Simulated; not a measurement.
Structure data:

```cif
data_structure
_symmetry_space_group_name_H-M 'P 1'
_symmetry_Int_Tables_number 1
_cell_length_a 5.0530
_cell_length_b 5.0530
_cell_length_c 5.0530
_cell_angle_alpha 90.000
_cell_angle_beta 90.000
_cell_angle_gamma 90.000
_cell_volume 129.02
loop_
_atom_site_label
_atom_site_type_symbol
_atom_site_fract_x
_atom_site_fract_y
_atom_site_fract_z
_atom_site_occupancy
Be1 Be 0.00000 0.00000 0.00000 1
Se1 Se 0.25000 0.25000 0.25000 1
Be2 Be 0.00000 0.50000 0.50000 1
Se2 Se 0.25000 0.75000 0.75000 1
Be3 Be 0.50000 0.00000 0.50000 1
Se3 Se 0.75000 0.25000 0.75000 1
Be4 Be 0.50000 0.50000 0.00000 1
Se4 Se 0.75000 0.75000 0.25000 1
```

Question: Interpret the file: composition, symmetry and coordination.

Answer: The stoichiometry is BeSe. The symmetry is that of F-43m (No. 216), on a face-centred cubic lattice. It belongs to the family called zinc blende (sphalerite type). It has 8 atoms to the cell (4 Be, 4 Se). Each Be atom has four Se in a tetrahedral arrangement at 2.19 Å around it. The neighbours of Se are four Be in a tetrahedral arrangement at 2.19 Å. The bonds build a three-dimensional framework.

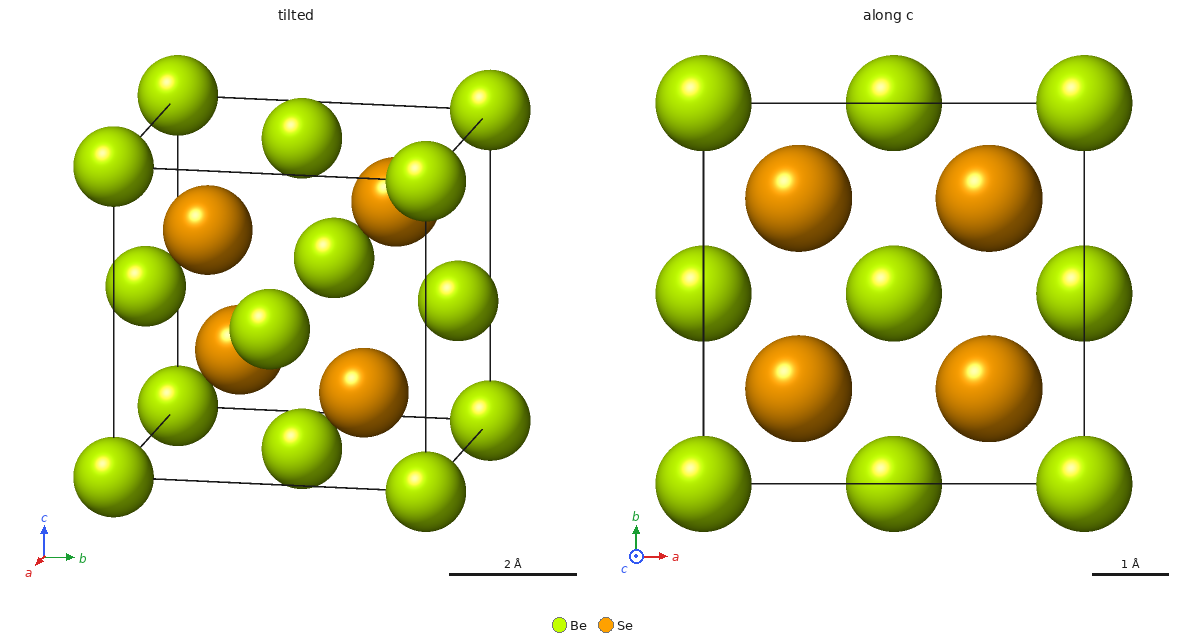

A spheres-only rendering, viewed slightly off an axis and along the c axis. One conventional unit cell is framed, with atoms on its boundary repeated.

Its origin is a structure as deposited in the Crystallography Open Database. The cell was then strained or its atoms displaced on purpose. It went into a calculation with the program.

At this level of theory the cell isn't at rest (compressed, at 6 GPa), so its distances can differ from those at equilibrium, the more so the softer the solid.

Cost: the run behind this (2 atoms in its input) took 2.6 s of wall time on one thread of Intel Xeon Platinum 8488C (Sapphire Rapids), with a peak memory of 0.39 GiB. The command was `dft run input.yaml --threads 1 --pin off --max-ram 3072MiB --backend cpu --events-out ev --progress --plain --runs-dir out`. The host was shared, so the time is rough. The program was a development build.
